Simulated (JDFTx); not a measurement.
**Energy of CsH along an even scaling of the cell**

System: CsH (Fm-3m, 2 atoms in the cell).
Method: Kohn-Sham DFT of a periodic cell, r2SCAN, SG15-PBE-1.2, no spin polarisation (JDFTx 1.7.0 (patched build)).

The 7 runs differ only in the geometry, by an even scaling of the cell at fixed fractional positions. The structure derives from an entry of the Crystallography Open Database.

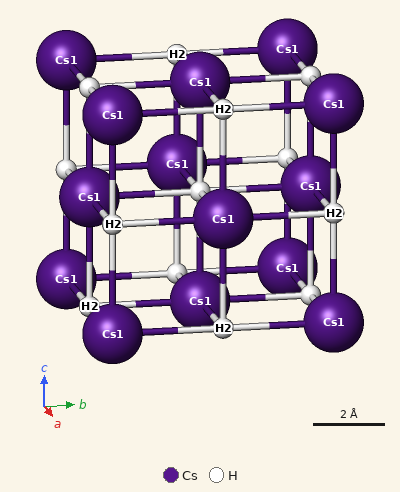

Figure 1. The structure of run 4 (ball-and-stick view of the cell 4 times as large as that of the calculation, set on its symmetry axes, seen slightly off an axis; atoms are numbered from 1 in the order of the input). An atom can appear more than once, as a periodic image.

## Input of run 4
```
lattice \
    0.0000000000     6.0244468853     6.0244468853 \
    6.0244468853     0.0000000000     6.0244468853 \
    6.0244468853     6.0244468853     0.0000000000
coords-type Cartesian
ion Cs     0.0000000000     0.0000000000     0.0000000000 1
ion H      6.0244468853     6.0244468853     6.0244468853 1

ion-species pseudo/Cs.upf
ion-species pseudo/H.upf
elec-cutoff 40 320
elec-ex-corr mgga-x-r2scan mgga-c-r2scan
kpoint-folding 7 7 7
elec-smearing Fermi 0.0018374661
elec-n-bands 10
electronic-SCF nIterations 100 energyDiffThreshold 1e-09
electronic-minimize nIterations 30 energyDiffThreshold 1e-7
forces-output-coords Cartesian

dump-name run.$VAR
dump End Ecomponents EigStats BandEigs Kpoints Forces Stress ElecDensity KEdensity
```

Command:
```bash
jdftx -c 2 -i CsH.in -o CsH.out
```

Run 2 differs from it as follows:
```diff
-    0.0000000000     6.0244468853     6.0244468853 \
-    6.0244468853     0.0000000000     6.0244468853 \
-    6.0244468853     6.0244468853     0.0000000000
+    0.0000000000     5.9430254599     5.9430254599 \
+    5.9430254599     0.0000000000     5.9430254599 \
+    5.9430254599     5.9430254599     0.0000000000
-ion H      6.0244468853     6.0244468853     6.0244468853 1
+ion H      5.9430254599     5.9430254599     5.9430254599 1
```

## Results, with one run withheld

| run | volume per atom (Å³) | free energy per atom, from the lowest run given (meV) | pressure (GPa) | gap on the mesh (eV) |
| --- | --- | --- | --- | --- |
| 1 | 30.457 | 4.10 | 0.68 | 2.83 |
| 2 | 31.105 | ? | ? | ? |
| 3 | 31.753 | 0.46 | 0.20 | 2.87 |
| 4 | 32.401 | 0.00 | 0.00 | 2.89 |
| 5 | 33.049 | 0.33 | −0.19 | 2.91 |
| 6 | 33.697 | 1.39 | −0.36 | 2.93 |
| 7 | 34.345 | 3.10 | −0.51 | 2.94 |

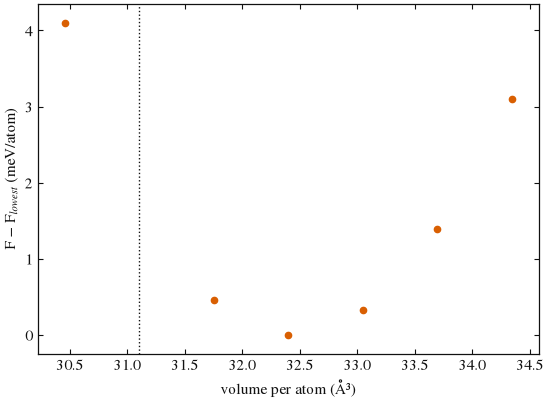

Figure 2. Free energy per atom of the runs given; the dotted line marks run 2.

Fit the runs given and predict run 2.

A cubic polynomial in V^(−2/3) (the Birch–Murnaghan form), fitted to the 6 runs given, misses them by under 0.01 meV per atom. With x = V^(−2/3) − 0.09804 Å⁻², it reads F = 0.013544 − 123.35 x + 2.3056e+05 x² − 2.0942e+05 x³ (meV per atom). At run 2 it gives 1.80 meV per atom, and the run itself gives 1.80. The slope of the fit gives a pressure −dF/dV of 0.45 GPa there, and the run prints 0.43 GPa. The fit has its minimum at 32.443 Å³ per atom, where V d²F/dV² gives 9.77 GPa: the bulk modulus at this level, since symmetry fixes the shape and the positions. The gap on the mesh goes, without turning, from 2.83 eV in run 1 to 2.94 eV in run 7; run 2 has 2.85 eV. These are gaps of this functional on this mesh, which can miss the band edges; they aren't the measured gap.

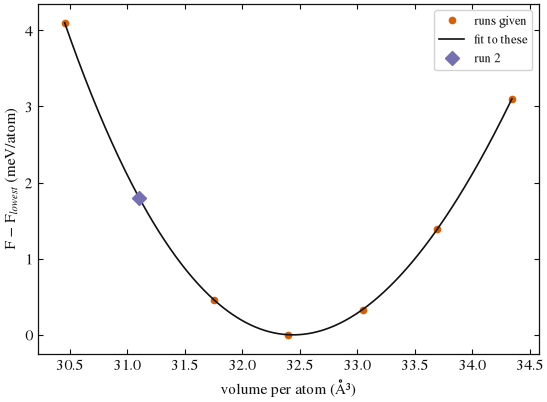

Figure 3. The fit and the withheld run.

## Some lines of the output (run 2)
```
[...]
unit cell volume = 419.81
     Etot =      -20.8065695058391000
        F =      -20.8065695058391036
	HOMO-LUMO gap: +0.104793
	Optical gap  : +0.104793 at state 3 ( [ +0.000000 +0.000000 +0.428571 ] spin 0 )
```

Notes: Points of doubt noted for this run: metagga forces on grid.

Time and hardware: 7 timed runs behind this (r2SCAN equation of state; inputs of 2 atoms) took 1.9 to 2.4 min of wall time each (median 2.2 min), on 2 threads of Arm Neoverse V1. The hosts were shared with other jobs.
